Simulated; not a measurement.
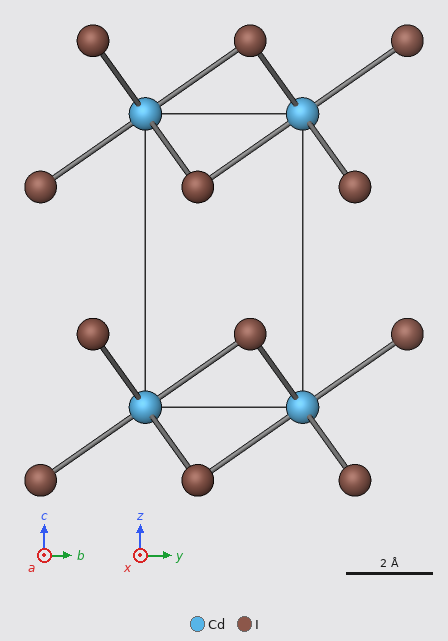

A scan of solid CdI2 (P-3m1): the ratio of the cell's length along z to its lengths across, counted as 1 for the reference, is changed at fixed volume (a c/a path), with the atoms kept at their fractional coordinates. x, y and z are the Cartesian axes of the input. The picture shows the reference cell. The picture is a ball-and-stick view of the cell of the calculation, repeated 2 × 1 × 1 with one cell outlined, seen along the a axis.

These are results of DFT PBE+D3(BJ), scalar-relativistic, plane waves, PAW, not measurements. Set-up: plane-wave cutoff 420 eV; k-point mesh 9 × 9 × 6; occupations gaussian; smearing width 0.05 eV; no spin polarisation. Energies (free energies at the smearing named) are counted from the cell as listed in its source, which wasn't relaxed.

```xyz
3
Lattice="4.2440 0.0000 0.0000 -2.1220 3.6754 0.0000 0.0000 0.0000 6.8590" Properties=species:S:1:pos:R:3 pbc="T T T"
Cd    0.0000    0.0000    0.0000
I     0.0000    2.4503    1.7093
I     2.1220    1.2251    5.1497
```

> Predict the energy profile (the relative ratio: 0.85, 0.92, 1.00, 1.10, 1.20).

```csv
axial ratio over its reference value,E − E(ref) (meV/atom)
0.85,43.4
0.92,13.2
1.00,0.0
1.10,15.6
1.20,66.0
```

Of the computed points the lowest is at the relative ratio 1.00, 0.0 meV/atom. At the ends of the scan the energy is 43.4 meV/atom (0.85) and 66.0 meV/atom (1.20). The distortion keeps the space group P-3m1. At the relative ratio 1.20 the cell of the drawing goes a 4.244 → 3.994 Å, b 4.244 → 3.994 Å, c 6.859 → 7.745 Å.

Cost: 5 of the runs behind this (PBE+D3(BJ) single point; inputs of 3 atoms) took 4.6 to 7.6 s of wall time each (median 5.1 s), on one thread (processor not recorded). The program was a development build.
